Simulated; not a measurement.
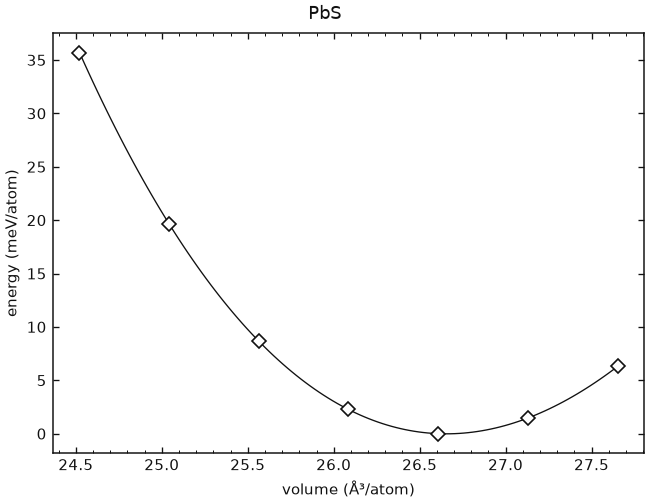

Plotted: energy against volume for PbS, space group Fm-3m (No. 225).

Starting cell:
```
CELL_PARAMETERS angstrom
0.00000 2.96575 2.96575
2.96575 0.00000 2.96575
2.96575 2.96575 0.00000
ATOMIC_POSITIONS crystal
Pb 0.00000 0.00000 0.00000
S 0.50000 0.50000 0.50000
```

Calculation: plane-wave DFT, no spin polarisation; energies at scaled volumes of the given cell, shape and fractions fixed, counted from the fit's minimum, third-order Birch-Murnaghan fit. Level: r2SCAN.

- k mesh: 8×8×8
- occupations: Fermi–Dirac
- smearing width: 0.05 eV
- potentials: built-in PAW
- wave cutoff: 500 eV
- density cutoff: 2000 eV

This calculation gives: equilibrium volume 26.66 Å³/atom and bulk modulus 57.9 GPa.

Now the level changes from r2SCAN to PBE. The second calculation uses wave cutoff 420.0 eV. Predict the effect.

The equilibrium volume rises from 26.66 to 27.12 Å³/atom (+1.7 %) and the bulk modulus falls from 57.9 to 53.0 GPa (−8.5 %).

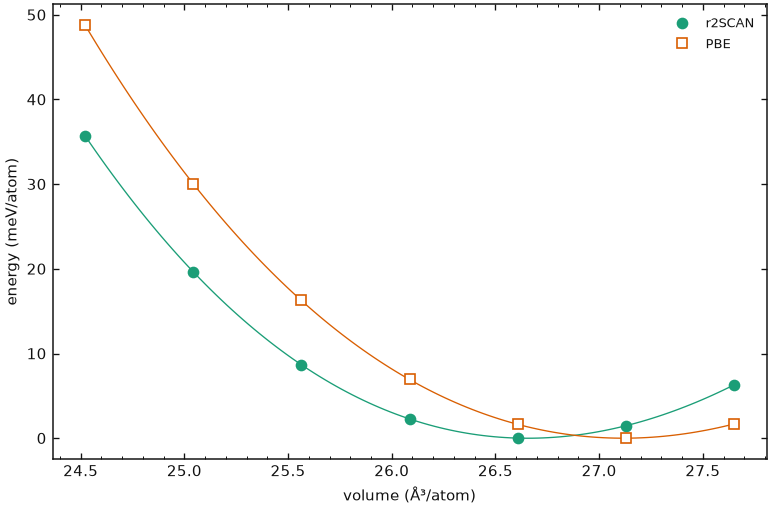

The two results together.

For both, limits of the calculation: spin-orbit coupling left out, heavy elements.

V0 and the bulk modulus come from third-order Birch–Murnaghan fits.

Wall-clock times with 2 atoms in the input: PBE single point (7 runs), 0.63 to 1.1 s each; r2SCAN single point (7 runs), 1.6 to 2 s each; PBE equation of state, 5.6 s; r2SCAN equation of state, 13 s. They ran on 2 threads of Arm Neoverse V2. This isn't a like-for-like benchmark. The hosts were shared, so the times are rough. The program was a development build.
